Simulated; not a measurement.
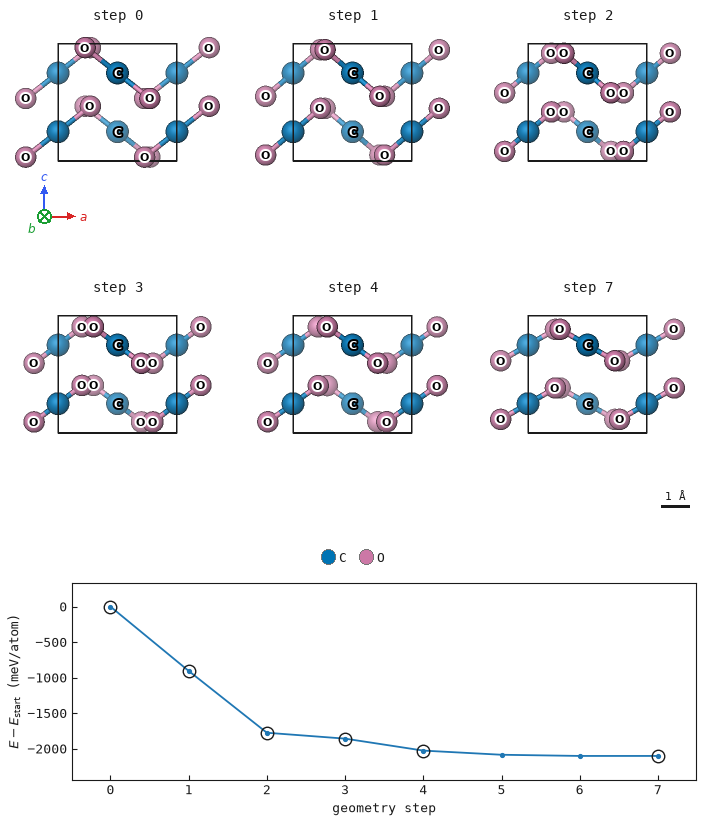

Frames of a relaxation of crystalline CO2 (set up in Pbcn), marked on the history of the run. A ball-and-stick model of the cell of the calculation, seen along the b axis.

All numbers below come from DFT, r2SCAN, plane-wave PAW, default files, scalar-relativistic.

The input:
```yaml
crystal:
  lattice:
    - [4.3441, 0.0, 0.0]
    - [0.0, 6.111, 0.0]
    - [0.0, 0.0, 4.285]
  atoms:
    - { symbol: C, position: [0.0, 0.323, 0.25] }
    - { symbol: C, position: [0.5, 0.177, 0.75] }
    - { symbol: C, position: [0.0, 0.677, 0.75] }
    - { symbol: C, position: [0.5, 0.823, 0.25] }
    - { symbol: O, position: [0.272, 0.37, 0.467] }
    - { symbol: O, position: [0.228, 0.13, 0.967] }
    - { symbol: O, position: [0.772, 0.13, 0.533] }
    - { symbol: O, position: [0.728, 0.37, 0.033] }
    - { symbol: O, position: [0.728, 0.63, 0.533] }
    - { symbol: O, position: [0.772, 0.87, 0.033] }
    - { symbol: O, position: [0.228, 0.87, 0.467] }
    - { symbol: O, position: [0.272, 0.63, 0.967] }
kpoints:
  mp_grid: { grid: [6, 5, 6] }
scf:
  occupations: { method: fermi_dirac, width: 0.01 }
hamiltonian:
  xc: r2scan
  pseudopotentials: { kind: paw }
output:
  forces: true
  stress: true
  populations: true
  efg: { quadrupole_moments_barn: { O: -0.02558 }, contact_densities: true }
relax:
  f_tol: 0.02
  max_steps: 60
```

Launched with:
```bash
dft run input.yaml --threads 1 --pin off --max-ram 3072MiB --backend cpu --events-out ev --progress --plain --runs-dir out
```

Describe the path.

The largest moves, 0.40 Å, are those of 8 atoms (O5, O6, O7, O8 and others). O6 goes along [1 0 −2]. Largest moves by element: O 0.40 Å, C 0.25 Å. The lattice vectors keep their values. Among the contacts that change: C1–O6 1.960 → 2.417 Å, C1–O5 1.531 → 1.154 Å. Bond angles that change, for instance: O6–C2–O7 158.4° → 176.9°. The space group stays Pbcn (No. 60). After 7 geometry steps the energy has fallen by 2102 meV per atom. Largest force component: 6.2 eV/Å at the start, 0.014 eV/Å at the end. From step 0 to 1: O atoms move most (0.20 Å), energy −905 meV per atom. From step 1 to 2: O atoms move most (0.19 Å), energy −870 meV per atom. From step 2 to 3: C atoms move most (0.09 Å), energy −82.7 meV per atom. From step 3 to 4: C atoms move most (0.10 Å), energy −168 meV per atom. From step 4 to 7: C atoms move most (0.19 Å), energy −75.2 meV per atom.

The run behind this (12 atoms in its input) took 6.9 min of wall time on one thread of Arm Neoverse N1, with a peak memory of 0.78 GiB. The host was shared, so the time is rough. The program was a development build.
